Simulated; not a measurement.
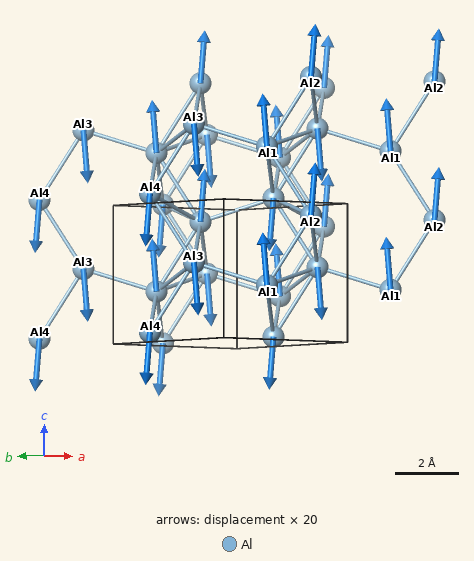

A relaxation of crystalline Al (a generated structure, set up in Cmce). The starting structure is drawn; blue arrows show the displacements (the part carried along by the change of the cell is left out), 20 times their true length.

Style: ball-and-stick. Shown: the cell of the calculation, repeated 2 × 2 × 2 with one cell outlined, from a free direction.

Case: Ga → Al on all its sites, cell and atoms relaxed.

Level of theory: DFT PBEsol, scalar-relativistic, plane waves, PAW. (plane-wave cutoff 420 eV; k-point mesh 12 × 12 × 10; occupations gaussian; smearing width 0.1 eV; no spin polarisation; cell and atoms relaxed; force threshold 0.01 eV/Å; at most 60 steps)

> Describe the change and its energy.

After 5 accepted moves (7 points after the start) the energy has fallen by 0.172 eV per cell of the calculation. The largest force component goes from 0.23 to 0.00032 eV/Å. The pressure goes from 6.11 to 0.01 GPa. At 2 points the geometry stayed and the basis and grid were re-selected for the new cell (energy shift of 3.1 meV per cell of the calculation at most each time). The largest moves relative to the cell, 0.086 Å, are those of Al1, Al2, Al3 and Al4. Al3 goes along −c. The volume changes by +6.7 %, with a = b 4.382 → 4.594 Å (+4.8 %), c 4.468 → 4.521 Å (+1.2 %), γ 119.0° → 123.0°. Among the contacts that change: Al1–Al3 2.471 → 2.572 Å, Al1–Al4 2.676 → 2.761 Å, Al1–Al2 2.647 → 2.731 Å. The space group stays Cmce (No. 64). The run took 52 s on 1 thread of Intel(R) Xeon(R) 6975P-C (Granite Rapids), on a shared host, peak memory 0.6 GiB.
